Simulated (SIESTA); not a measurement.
# A series of single points on CaHCl

System: CaHCl (P4/nmm, 6 atoms in the cell).
Method: Kohn-Sham DFT of a periodic cell, LDA, PseudoDojo 0.4 standard, converted to PSML, no spin polarisation (SIESTA 5.4.2).

The 7 runs differ only in the geometry, by an even scaling of the cell at fixed fractional positions. The structure derives from an entry of the Crystallography Open Database.

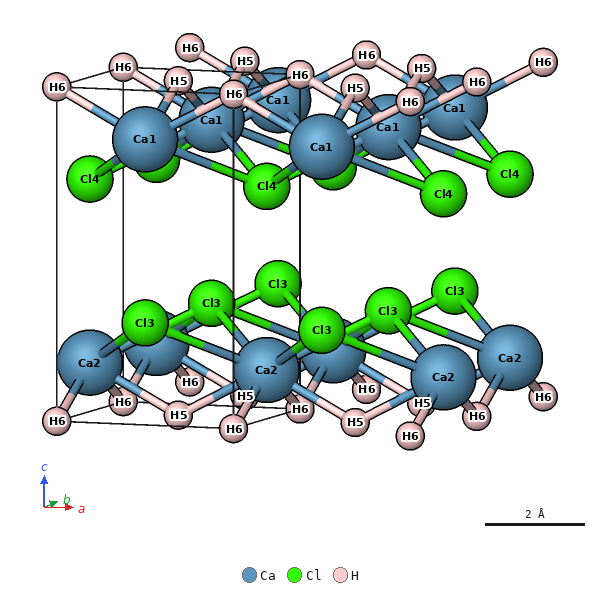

Figure 1. The structure of run 4 (ball-and-stick view of the cell of the calculation, repeated 2 × 2 × 1, seen slightly off an axis; atoms are numbered from 1 in the order of the input). An atom can appear more than once, as a periodic image.

**Input of run 4**
```
SystemName                      CaHCl
SystemLabel                     CaHCl
NumberOfSpecies                 3
NumberOfAtoms                   6
%block ChemicalSpeciesLabel
  1  20 Ca
  2  17 Cl
  3   1 H
%endblock ChemicalSpeciesLabel

LatticeConstant                 1.0 Ang
%block LatticeVectors
     3.8510000000     0.0000000000     0.0000000000
     0.0000000000     3.8510000000     0.0000000000
     0.0000000000     0.0000000000     6.8610000000
%endblock LatticeVectors
AtomicCoordinatesFormat         Fractional
%block AtomicCoordinatesAndAtomicSpecies
     0.5000000000     0.0000000000     0.8540000000  1  Ca
     0.0000000000     0.5000000000     0.1460000000  1  Ca
     0.5000000000     0.0000000000     0.3050000000  2  Cl
     0.0000000000     0.5000000000     0.6950000000  2  Cl
     0.5000000000     0.5000000000     0.0000000000  3  H
     0.0000000000     0.0000000000     0.0000000000  3  H
%endblock AtomicCoordinatesAndAtomicSpecies

%block kgrid.MonkhorstPack
    5   0   0  0.0
    0   5   0  0.0
    0   0   3  0.0
%endblock kgrid.MonkhorstPack
XC.Functional                   LDA
XC.Authors                      PW92
PAO.BasisSize                   DZP
PAO.EnergyShift                 0.003 Ry
Mesh.Cutoff                     800 Ry
OccupationFunction              FD
ElectronicTemperature           0.05 eV
MaxSCFIterations                120
SCF.MustConverge                false
SCF.Mixer.Method                Pulay
SCF.Mixer.Weight                0.25
SCF.Mixer.History               8
SCF.DM.Tolerance                5.0e-05
SCF.H.Tolerance                 1.0e-03 eV
WriteForces                     true
Charge.Mulliken                 end
%block PAO.Basis
  Ca 5
  n=3 0 2
    3.561 0.000
  n=4 0 2
    9.500 0.000
  n=3 1 2
    4.098 0.000
  n=4 1 1
    9.500
  n=3 2 1
    7.000
%endblock PAO.Basis
```

Command:
```bash
siesta < CaHCl.fdf > CaHCl.out 2>&1
```

Run 2 differs from it as follows:
```diff
-     3.8510000000     0.0000000000     0.0000000000
-     0.0000000000     3.8510000000     0.0000000000
-     0.0000000000     0.0000000000     6.8610000000
+     3.7989530793     0.0000000000     0.0000000000
+     0.0000000000     3.7989530793     0.0000000000
+     0.0000000000     0.0000000000     6.7682724168
```

**Results, with one run withheld**

| run | volume per atom (Å³) | free energy per atom, from the lowest run given (meV) | pressure (GPa) | gap on the mesh (eV) |
| --- | --- | --- | --- | --- |
| 1 | 15.941 | 5.40 | 2.42 | 4.23 |
| 2 | 16.280 | ? | ? | ? |
| 3 | 16.619 | 0.00 | 0.22 | 4.31 |
| 4 | 16.958 | 0.57 | −0.73 | 4.35 |
| 5 | 17.298 | 3.06 | −1.59 | 4.38 |
| 6 | 17.637 | 7.26 | −2.36 | 4.40 |
| 7 | 17.976 | 13.01 | −3.06 | 4.42 |

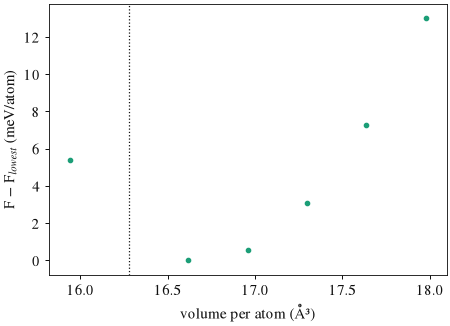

Figure 2. Free energy per atom of the runs given; the dotted line marks run 2.

Estimate the energy of run 2 from the others.

A cubic polynomial in V^(−2/3) (the Birch–Murnaghan form), fitted to the 6 runs given, misses them by under 0.01 meV per atom. With x = V^(−2/3) − 0.15096 Å⁻², it reads F = 1.0606 − 1030.9 x + 2.3945e+05 x² + 31858 x³ (meV per atom). At run 2 it gives 1.53 meV per atom, and the run itself gives 1.52. The slope of the fit gives a pressure −dF/dV of 1.26 GPa there, and the run prints 1.26 GPa. The fit has its minimum at 16.691 Å³ per atom, where V d²F/dV² gives 47.9 GPa. Cell shape and fractional positions are held, so this is the stiffness under even scaling; the relaxed bulk modulus wasn't computed and can be far lower in a crystal of layers, chains or molecules like this one. The gap on the mesh goes, without turning, from 4.23 eV in run 1 to 4.42 eV in run 7; run 2 has 4.28 eV. These are gaps of this functional on this mesh, which can miss the band edges; they aren't the measured gap.

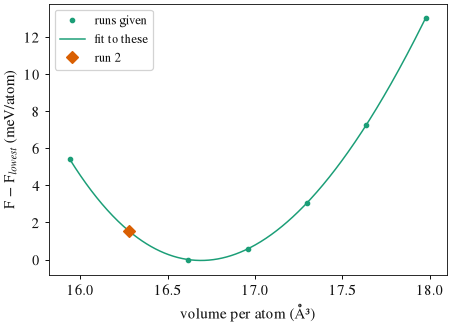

Figure 3. The fit and the withheld run.

**Some lines of the output (run 2)**
```
[...]
outcell: Cell volume (Ang**3)        :     97.6800
stepf: Fermi-Dirac step function
siesta: Etot    =     -3035.350919
siesta: FreeEng =     -3035.350919
        iscf     Eharris(eV)        E_KS(eV)     FreeEng(eV)     dDmax    Ef(eV) dHmax(eV)
siesta: E_KS(eV) =            -3036.9662
siesta: E_KS - E_eggbox =     -3036.9662
siesta: Etot    =     -3036.966226
siesta: FreeEng =     -3036.966226
siesta:         Fermi =      -6.330001
siesta: Cell volume =         97.680009 Ang**3
    Orbital volume contribution        =           5.634824 eV
```

Notes: Points of doubt noted for this run: mulliken charges of long orbitals. With a small basis of atomic orbitals these values can differ much from converged plane-wave results.

Time and hardware: 7 timed runs behind this (LDA single point; inputs of 6 atoms) took 92 s to 1.8 min of wall time each (median 1.7 min), on one thread of Arm Neoverse V1. Launch command of the longest: `siesta CaHCl.fdf > CaHCl.out 2>&1`. The hosts were shared with other jobs, which can slow a run.
